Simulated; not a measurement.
Ni (slab)

```xyz
4
Lattice="2.4488 0.0000 0.0000 -1.2244 2.1207 0.0000 0.0000 0.0000 22.9984" Properties=species:S:1:pos:R:3 pbc="T T T"
Ni    1.2244    0.7069    8.5000
Ni    0.0000    1.4138   10.4994
Ni    0.0000    0.0000   12.4876
Ni    1.2244    0.7069   14.4607
```

Spin-polarised.

All numbers below come from DFT PBEsol, scalar-relativistic, plane waves, PAW.

Core electrons are frozen (PAW), and the valence fields are smoothed inside the atomic spheres.

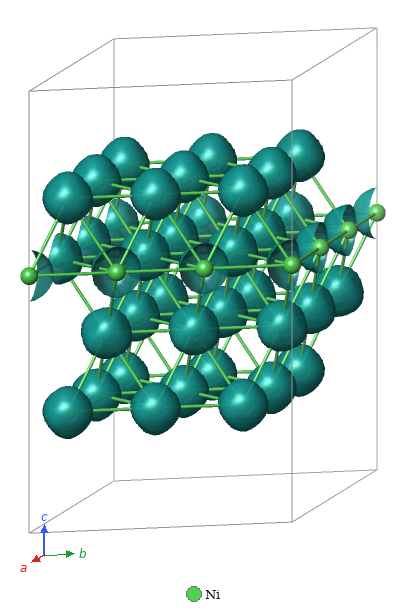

Figure 1. Isosurface of the spin density (up minus down) at +0.1 e/Å³ (teal), seen slightly off an axis. Sticks mark near contacts.

Question: Where is the spin, and how is it ordered?

Answer: The spin density sits on Ni: +0.7 μB (×4) in one cell of 4 atoms: parallel moments (a ferromagnetic arrangement) in this solution. The cell of the calculation (4 atoms) carries 2.6 μB of net spin moment.

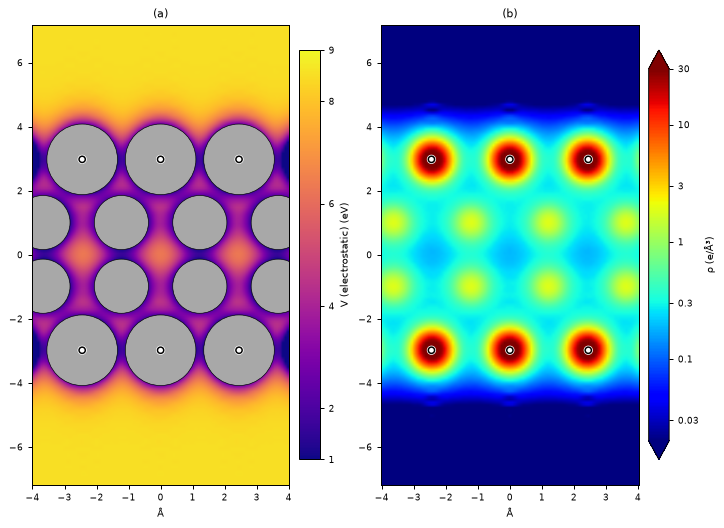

Figure 2. (a) electrostatic potential energy of an electron; (b) valence electron density on the (010) plane of the calculation cell, a cut from vacuum to vacuum. Circles mark the nuclei in the plane (Ni). Grey discs cover the atomic cores in the potential map.

Question: What do the fields say about this system?

Answer: The section cuts through Ni sites.
Atoms just off the plane (Ni, 0.7 Å away) can leave unmarked features too.
Ni–Ni (2.45 Å): the density is about 0.36 e/Å³ at the midpoint.
The density dies away to nearly zero in the vacuum.
Outside the cores the potential energy rises away from the atoms and is highest in the vacuum; its zero is arbitrary.

Question: Does the calculation make it a metal, or give it a gap?

Answer: It has no gap at the Fermi level in this calculation.

Time and hardware: a run of the PBEsol relaxation behind this (4 atoms in its input) needed 22 s of wall time on 2 threads of Intel Xeon 6975P-C (Granite Rapids), with a peak memory of 0.53 GiB. Launch command: `dft run input.yaml --threads 2 --pin off --max-ram 5120MiB --backend cpu --events-out ev --progress --plain --runs-dir out`. The host was shared, so the time is rough. The program was a development build.
